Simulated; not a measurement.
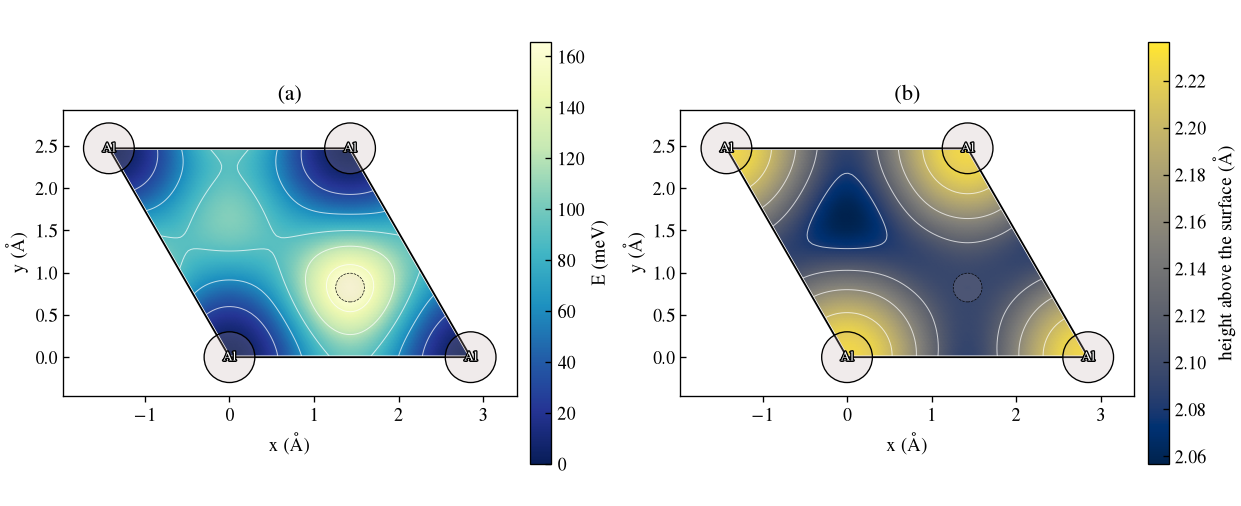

Cl on an Al(001) slab cut from the P6_3/mmc phase, its upper half relaxed before the scan (36 atoms of substrate and one adsorbate in a 2 × 2 cell). Cl is moved over the surface cell; relaxed at each place: the height of the adsorbate's atoms; substrate rigid; the origin of the map has the adsorbate above Al33. Places are given modulo a cell vector. The map is drawn in real space over the plane of the surface. Grid: 6 × 6 points; 10 points were computed and 26 follow by symmetry. Places are given in fractions of the 1 × 1 surface cell. Energies: meV, counted from the lowest grid point. Level of theory: DFT PBE, scalar-relativistic, plane waves, PAW. Settings: cutoff 420 eV, k-mesh 6×6×1, gaussian smearing 0.1 eV, no spin polarisation.

Panel (a) is the energy and panel (b) the computed height above the surface on the same grid.

In the figure: a smooth colour map with a few white contour lines, labelled circles for the atoms of the top layer and small ones for the second layer, the outline of one cell of the plane. Between grid points the surface is interpolated.

> How does the height above the surface vary over the map, and what is it at the lowest grid point?

It runs from 2.06 Å at a threefold hollow over a third-layer Al atom, (2/6, 4/6) of the cell vectors to 2.24 Å at the top site over a surface Al atom, (0/6, 0/6) of the cell vectors. At the lowest grid point, the top site over a surface Al atom, (0/6, 0/6) of the cell vectors, it is 2.24 Å.

PAW datasets: the set soft_1.

Run time: the run behind this (37 atoms in its input) needed 6.9 min of wall time on 4 threads of AMD EPYC 9R45 (Zen 5). The command was `dft run input.yaml --threads 4 --pin off --max-ram 12288MiB --backend cpu --events-out ev --progress --plain --runs-dir out`. The host was shared, and the program was a development build.
